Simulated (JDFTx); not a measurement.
## BiTe: 7 runs along one coordinate

System: BiTe (Fm-3m, 2 atoms in the cell).
Method: Kohn-Sham DFT of a periodic cell, PBE, PseudoDojo-SR-PBE-0.4.1-standard, no spin polarisation (JDFTx 1.7.0 (patched build)).

The 7 runs differ only in the geometry, by an even scaling of the cell at fixed fractional positions. The structure derives from an entry of the Crystallography Open Database.

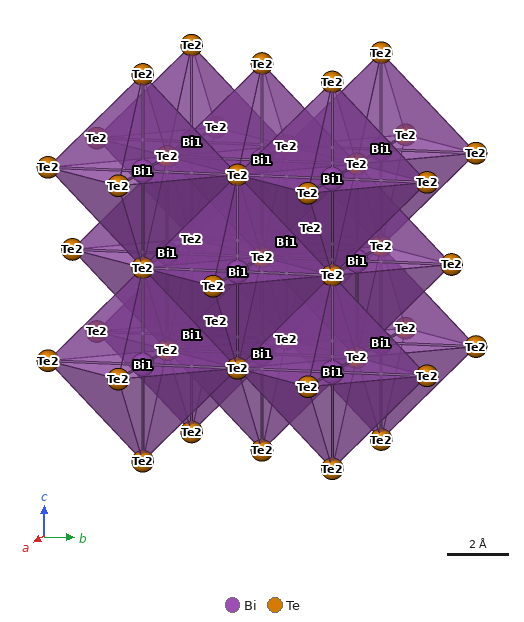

Figure 1. The structure of run 4 (polyhedral view of the cell 4 times as large as that of the calculation, set on its symmetry axes, seen slightly off an axis; polyhedra are completed across the faces of the cell; atoms are numbered from 1 in the order of the input).

**Input of run 4**
```
lattice \
    0.0000000000     6.1132640132     6.1132640132 \
    6.1132640132     0.0000000000     6.1132640132 \
    6.1132640132     6.1132640132     0.0000000000
coords-type Lattice
ion Bi     0.0000000000     0.0000000000     0.0000000000 1
ion Te     0.5000000000     0.5000000000     0.5000000000 1

ion-species pseudo/Bi.upf
ion-species pseudo/Te.upf
elec-cutoff 40 320
elec-ex-corr gga-PBE
kpoint-folding 7 7 7
elec-smearing Fermi 0.0018374661
elec-n-bands 22
electronic-SCF nIterations 100 energyDiffThreshold 1e-09
electronic-minimize nIterations 30 energyDiffThreshold 1e-7
forces-output-coords Cartesian

dump-name run.$VAR
dump End Ecomponents EigStats BandEigs Kpoints Forces Stress
```

Command:
```bash
jdftx -c 1 -i BiTe.in -o BiTe.out
```

Run 2 differs from it as follows:
```diff
-    0.0000000000     6.1132640132     6.1132640132 \
-    6.1132640132     0.0000000000     6.1132640132 \
-    6.1132640132     6.1132640132     0.0000000000
+    0.0000000000     6.0306422092     6.0306422092 \
+    6.0306422092     0.0000000000     6.0306422092 \
+    6.0306422092     6.0306422092     0.0000000000
```

**Results, with one run withheld**

```csv
run,volume per atom (Å³),"free energy per atom, from the lowest run given (meV)",pressure (GPa)
1,31.824,36.02,4.57
2,32.501,?,?
3,33.178,8.40,2.04
4,33.855,2.05,0.96
5,34.532,0.00,0.00
6,35.209,1.82,−0.86
7,35.886,7.10,−1.64
```

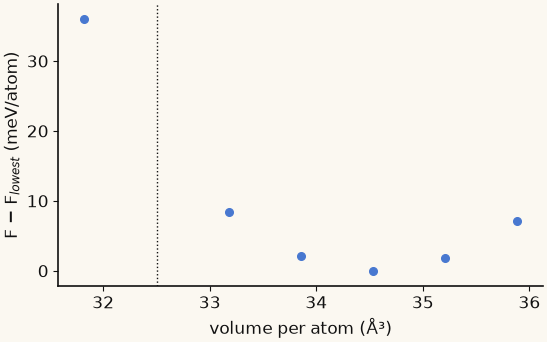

Figure 2. Free energy per atom of the runs given; the dotted line marks run 2.

What should run 2 give?

A cubic polynomial in V^(−2/3) (the Birch–Murnaghan form), fitted to the 6 runs given, misses them by under 0.01 meV per atom. With x = V^(−2/3) − 0.09521 Å⁻², it reads F = 1.0877 + 2353.1 x + 1.2782e+06 x² + 3.2032e+06 x³ (meV per atom). At run 2 it gives 19.54 meV per atom, and the run itself gives 19.53. The slope of the fit gives a pressure −dF/dV of 3.25 GPa there, and the run prints 3.23 GPa. The fit has its minimum at 34.540 Å³ per atom, where V d²F/dV² gives 46.5 GPa: the bulk modulus at this level, since symmetry fixes the shape and the positions.

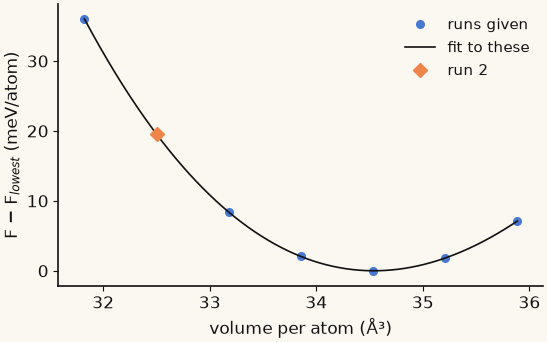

Figure 3. The fit and the withheld run.

**Some lines of the output (run 2)**
```
[...]
unit cell volume = 438.653
     Etot =     -164.7010747299141258
        F =     -164.7018555918382958
	HOMO-LUMO gap: +0.001095
	Optical gap  : +0.001339 at state 7 ( [ +0.000000 +0.142857 -0.428571 ] spin 0 )
```

Notes: Spin–orbit coupling is left out, which matters for Bi.

Timing: 7 timed runs behind this (PBE equation of state; inputs of 2 atoms) needed 2 to 2.1 min of wall time each (median 2.1 min), on one thread of Arm Neoverse V1. The hosts were shared with other jobs, which can slow a run.
